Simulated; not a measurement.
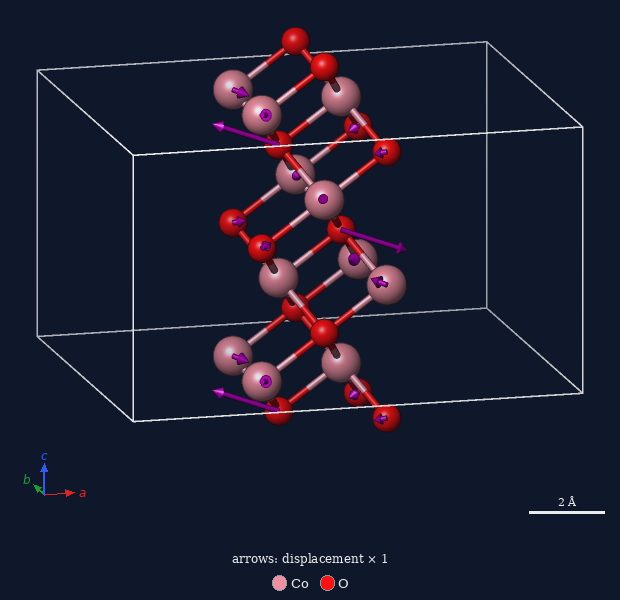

A relaxation of a wire of composition CoO. The starting structure is drawn; purple arrows show the displacements (the part carried along by the change of the cell is left out), at their true length.

Style: ball-and-stick. Shown: the cell of the calculation, with the vacuum cut short (origin shifted), slightly off an axis.

Case: wire along [1 1 1], 16 atoms a period.

Method: DFT PBE, scalar-relativistic, plane waves, PAW.

The input:
```yaml
crystal:
  lattice:
    - [12.5, 0.0, 0.0]
    - [0.0, 12.3, 0.0]
    - [0.0, 0.0, 7.3582941728]
  atoms:
    - { symbol: Co, position: [0.5693746628, 0.5, 0.0], spin: 2.74 }
    - { symbol: O, position: [0.4306253372, 0.5, 0.8333333333], spin: 0.35 }
    - { symbol: Co, position: [0.4306253372, 0.5, 0.3333333333], spin: 2.74 }
    - { symbol: O, position: [0.5693746628, 0.5, 0.5], spin: 0.35 }
    - { symbol: Co, position: [0.3612506745, 0.377885731, 0.0], spin: 2.74 }
    - { symbol: Co, position: [0.6387493255, 0.377885731, 0.3333333333], spin: 2.74 }
    - { symbol: Co, position: [0.5, 0.622114269, 0.6666666667], spin: 2.74 }
    - { symbol: O, position: [0.5, 0.377885731, 0.1666666667], spin: 0.35 }
    - { symbol: O, position: [0.3612506745, 0.622114269, 0.5], spin: 0.35 }
    - { symbol: O, position: [0.6387493255, 0.622114269, 0.8333333333], spin: 0.35 }
    - { symbol: Co, position: [0.3612506745, 0.622114269, 0.0], spin: 2.74 }
    - { symbol: Co, position: [0.6387493255, 0.622114269, 0.3333333333], spin: 2.74 }
    - { symbol: Co, position: [0.5, 0.377885731, 0.6666666667], spin: 2.74 }
    - { symbol: O, position: [0.5, 0.622114269, 0.1666666667], spin: 0.35 }
    - { symbol: O, position: [0.3612506745, 0.377885731, 0.5], spin: 0.35 }
    - { symbol: O, position: [0.6387493255, 0.377885731, 0.8333333333], spin: 0.35 }
basis:
  ecutwfc: 420
kpoints:
  mp_grid: { grid: [1, 1, 8] }
hamiltonian:
  xc: pbe
scf:
  occupations: { method: gaussian, width: 0.05 }
  lower_state_search: "off"
output:
  forces: true
  stress: true
  eigenvalues: true
  populations: true
  write_density: true
  write_potential: true
  elf: true
  volumetric_format: npy
magnetization:
  spin_polarized: true
relax:
  adjacent_minimum: "off"
  f_tol: 0.02
  max_steps: 45
  cell: { fix: [a, b, alpha, beta, gamma], stress_tol: 0.03 }
```

Launched with:
```bash
dft run input.yaml --threads 4 --pin off --max-ram 11264MiB --backend cpu --events-out ev --progress --plain --runs-dir out
```

Atoms of which element are displaced furthest, and by how much?

Answer. Oxygen: up to 2.00 Å, against 0.53 Å for cobalt.

What happened in the run?

Answer. After 19 accepted moves (22 points after the start) the energy has fallen by 12.789 eV per cell of the calculation. The largest force component goes from 3 to 0.014 eV/Å. The line search rejected the trial step at point 14 of the run, counted from 0. At 2 points the geometry stayed and the basis and grid were re-selected for the new cell (energy shift of 38.9 meV per cell of the calculation at most each time). The largest moves relative to the centre of the atoms, 2.00 Å, are those of O2 and O4. Largest moves by element: O 2.00 Å, Co 0.53 Å. Along the periodic axis the drawn cell goes c 7.358 → 6.557 Å (−10.9 %). Some distances before and after: Co1–O2 2.124 → 3.620 Å, O2–Co13 2.124 → 3.487 Å, Co5–Co11 3.004 → 2.240 Å, Co7–Co13 3.004 → 2.373 Å. Near contacts open, among them: Co1–O2 (2.12 → 3.62 Å), Co3–O4 (2.12 → 3.62 Å), O2–Co13 (2.12 → 3.49 Å), O2–Co7 (2.12 → 3.49 Å). Bond angles that change, for instance: O2–Co5–O8 90.0° → 141.0°, Co5–O8–Co6 180.0° → 159.7°, Co5–O2–Co11 90.0° → 77.7°.

Limits of the set-up: the k-point mesh may be coarse for a cell with partly filled bands.

The PBE cell relaxation behind this (16 atoms in its input) took 17 min (wall time) on 4 threads of Intel Xeon Platinum 8488C (Sapphire Rapids), with a peak memory of 3.5 GiB. The host was shared, so the time is rough. The program was a development build.
